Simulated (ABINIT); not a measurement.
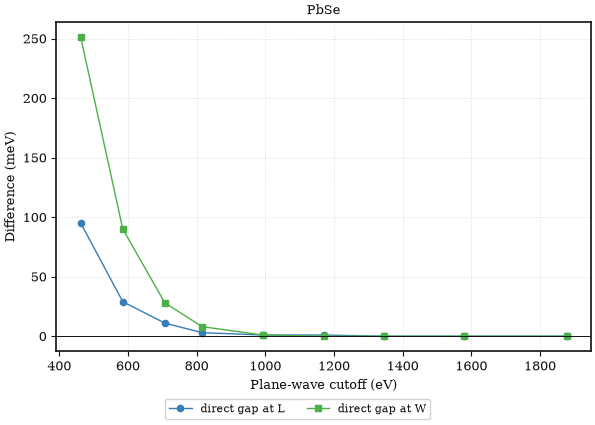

Gaps of rocksalt PbSe, space group Fm-3m, 2 atoms in the primitive cell (cubic a = 6.121 Å) as the plane-wave cutoff is raised, all else fixed. The plot shows differences from the last run. Method: LDA, PseudoDojo NC SR LDA v0.4.1 standard, no spin polarisation, no spin-orbit coupling, 8×8×8 k mesh, Gaussian smearing of 0.05 eV (ABINIT 10.8.3 (patched build)).

Q: Which plane-wave cutoff is enough for 10 meV?

A: The direct gap at L starts +95 meV from the last run and stays within 10 meV of it from 816.3 eV on. The direct gap at W starts +251 meV from the last run and stays within 10 meV of it from 816.3 eV on.

| plane-wave cutoff | direct gap at L (eV) | direct gap at W (eV) |
| --- | --- | --- |
| 462.6 eV | 0.286 | 2.802 |
| 585 eV | 0.220 | 2.641 |
| 707.5 eV | 0.202 | 2.579 |
| 816.3 eV | 0.194 | 2.559 |
| 993.2 eV | 0.192 | 2.552 |
| 1170 eV | 0.192 | 2.551 |
| 1347 eV | 0.191 | 2.551 |
| 1578 eV | 0.191 | 2.551 |
| 1878 eV | 0.191 | 2.551 |

Spin-orbit coupling is left out, which matters for Pb and Se.

Cost: 9 timed runs behind this (LDA single point; inputs of 2 atoms) took 22 s to 3.5 min of wall time each (median 82 s), on one thread of Arm Neoverse V1. Launch command: `abinit run.abi > log 2>&1`. The hosts were shared with other jobs.
